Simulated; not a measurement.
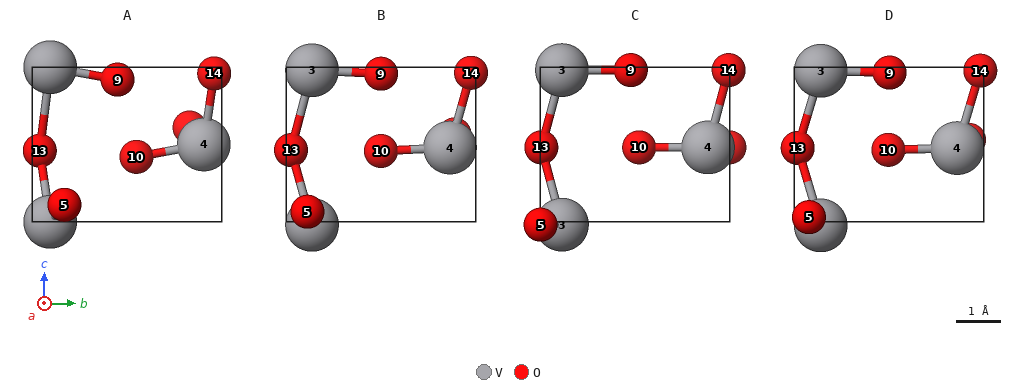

4 geometries from one relaxation of crystalline V2O5 (set up in Pmn2_1), in shuffled order. A ball-and-stick model of the cell of the calculation, seen along the a axis.

These are results of an electronic-structure code, DFT, PBE, plane-wave PAW, default files, scalar-relativistic, frozen cores, not measurements. Set-up: plane-wave cutoff 420 eV; k-point mesh 2 × 5 × 6; occupations fermi dirac; smearing width 0.02 eV; no spin polarisation; potentials kind: paw, frozen_core: stored; atoms relaxed in a fixed cell; force threshold 0.02 eV/Å; at most 60 steps.

### Put them in the order of the run, from the start to the converged end.

A, B, D, C. They are steps 0, 2, 3, 7, at +393 meV per atom, +80.8 meV per atom, +27.9 meV per atom relative to the last. After 7 geometry steps the energy has fallen by 393 meV per atom. Largest force component: 3.7 eV/Å at the start, 0.018 eV/Å at the end. The largest moves, 0.86 Å, are those of O atoms. Largest moves by element: O 0.86 Å, V 0.11 Å. The lattice vectors keep their values. Among the contacts that change: O–V 2.015 → 1.876 Å, O–V 1.746 → 1.876 Å, O–V 1.923 → 2.028 Å, O–V 1.752 → 1.775 Å. Among the angles between lasting bonds that change: O–V–O 120.1° → 96.9°, O–V–O 169.0° → 148.9°, O–V–O 85.4° → 104.6°. The space group (tolerance 0.01 Å) goes from Pmn2_1 (No. 31) to Pmmn (No. 59). The run took 56 s on 1 thread of AMD EPYC 9R45 (Zen 5), on a shared host, peak memory 0.62 GiB.
